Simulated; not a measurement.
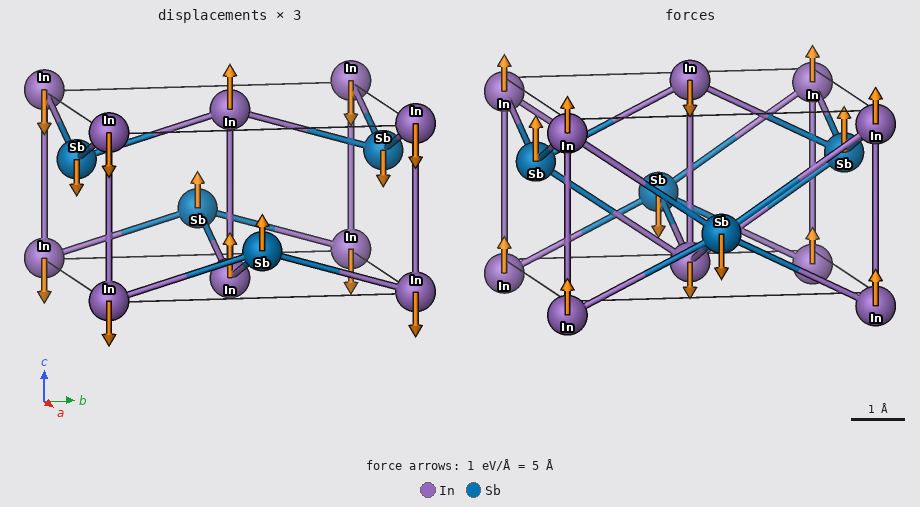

Left: a symmetric starting cell of InSb, with orange arrows for the displacements applied to it (without the part that the change of the cell carries along). Right: the displaced structure with the computed forces. Besides, the cell is strained by +8.0 % along c, +0.5 % along b, −2.5 % along a (volume +5.9 %). A ball-and-stick model of the cell of the calculation, seen slightly off an axis.

These are results of DFT PBE, scalar-relativistic, plane waves, PAW, not measurements. Set-up: plane-wave cutoff 420 eV; k-point mesh 8 × 8 × 14; occupations gaussian; smearing width 0.1 eV; no spin polarisation.

Q: Where do the forces point?

A: Atoms are displaced by up to 0.30 Å (root mean square over those that move 0.27 Å) relative to the cell. No relaxation follows. The starting cell wasn't computed here and needn't be at equilibrium, so pressure and forces aren't due to the change alone. Some distances before and after: In–In 3.222 → 3.481 Å, Sb–Sb 3.222 → 3.481 Å, In–Sb 3.096 → 3.036 to 3.328 Å, In–Sb 3.792 → 3.599 Å. The space group stays Pmmn (No. 59). The pressure is −2.4 GPa (not all of it need come from the change, since the unchanged cell can be under pressure at this level too). The principal stresses (compression positive) are 0.6 GPa along a, −3.4 GPa along c, −4.4 GPa along b. The largest forces, 0.18 eV/Å, act on 2 Sb atoms of the calculation's cell. The forces point straight back along the displacements (cosine −0.98).

The PBE single point behind this (4 atoms in its input) needed 22 s of wall time on one thread (processor not recorded). Command: `dft run input.yaml --threads 1 --pin off --max-ram 1331MiB --backend cpu --events-out ev --progress --plain --runs-dir out`. The program was a development build.
